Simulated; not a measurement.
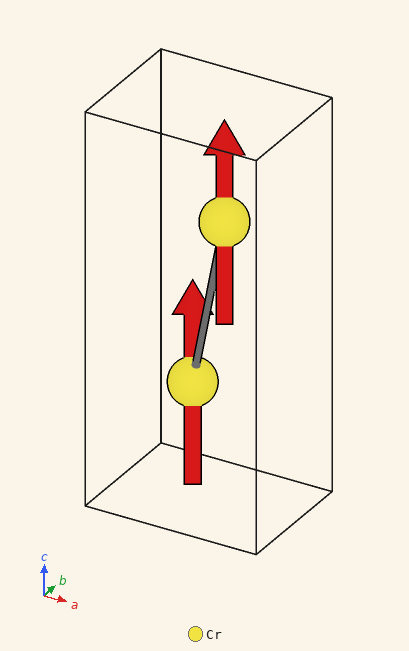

Drawn in the ball-and-stick manner and seen slightly off an axis. One simulation cell is outlined, and atoms on its boundary appear in each equivalent place. Arrows are the site magnetic moments above 0.25 μB; longer means larger, and red and blue are up and down (without spin-orbit coupling the axis itself is arbitrary).

This is the state reached for Cr. Electronic-structure method: unnamed code, DFT PBE, scalar-relativistic, plane waves, PAW. Parameters: a cutoff energy of 420 eV, an 18×18×10 k-point mesh, Gaussian smearing of 0.1 eV, collinear spins.

What do the arrows say about the order?

Ferromagnetic (within this cell). Site moments: 2 Cr +0.5 μB. The net spin moment of the whole cell is 1.2 μB.

The initial geometry was a structure as deposited in the Crystallography Open Database, with elements exchanged, so it need not be a known form of the compound. The cell was then strained or its atoms displaced on purpose. It went into a calculation with the program.

At this level of theory the cell isn't at rest (stretched, at -19 GPa), so its distances can differ from those at equilibrium, the more so the softer the solid, and its magnetic state may change on relaxation.

Time and hardware: the PBE single point behind this (2 atoms in its input) took 12 s of wall time on one thread (processor not recorded). The program was a development build.
